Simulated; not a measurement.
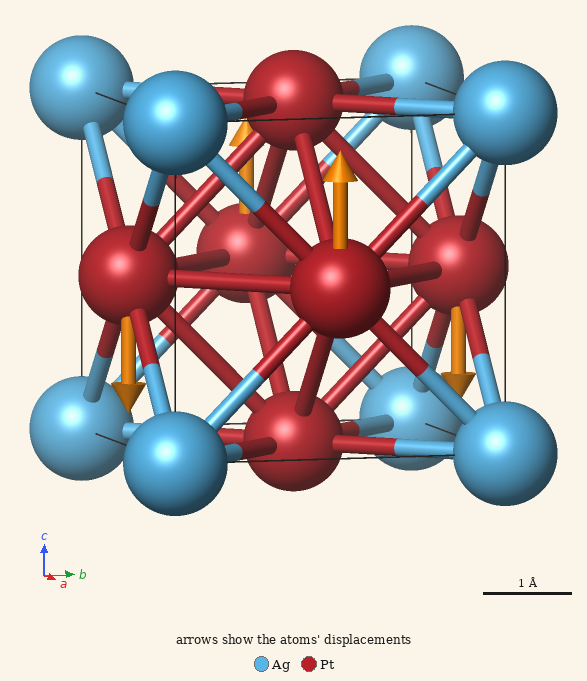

The lowest optical mode of solid AgPt3, space group Pm-3m (No. 221), at the zone centre. Displacements are drawn as orange arrows; their common scale and sign are arbitrary. The picture is a ball-and-stick view of the cell of the calculation, seen slightly off an axis.

Method: DFT LDA, scalar-relativistic, plane waves, PAW.

The input:
```yaml
crystal:
  lattice:
    - [3.9132205495, 0.0, 0.0]
    - [0.0, 3.9132205495, 0.0]
    - [0.0, 0.0, 3.9132205495]
  atoms:
    - { symbol: Ag, position: [0.0, 0.0, 0.0] }
    - { symbol: Pt, position: [0.0, 0.5, 0.5] }
    - { symbol: Pt, position: [0.5, 0.0, 0.5] }
    - { symbol: Pt, position: [0.5, 0.5, 0.0] }
basis:
  ecutwfc: 420
kpoints:
  mp_grid: { grid: [12, 12, 12] }
hamiltonian:
  xc: lda
scf:
  occupations: { method: fermi_dirac, width: 0.15 }
output:
  eigenvalues: true
phonons:
  method: dfpt
  eigenvectors: true
```

Command:
```bash
dft run input.yaml --threads 1 --pin off --max-ram 3072MiB --backend cpu --events-out ev --progress --plain --runs-dir out
```

The frequencies depend somewhat on the k-mesh and the smearing.

> Is this crystal at a minimum with respect to the drawn distortion?

Yes: this softest mode has a real frequency, and so have all others here. That speaks for this wave vector alone: the rest of the zone isn't judged here. This is the T₂u mode (triply degenerate; one member of the set is drawn) at 125 cm⁻¹, the lowest optical level, silent by symmetry (neither infrared- nor Raman-active). The Ag atoms stay at rest; atoms of one kind move against one another, with no net shift of their sublattice.

A run of the LDA phonon calculation behind this took 12 min (wall time) on one thread of Intel Xeon Platinum 8259CL (Skylake/Cascade Lake), with a peak memory of 2.1 GiB. The host was shared, so the time is rough. The program was a development build.
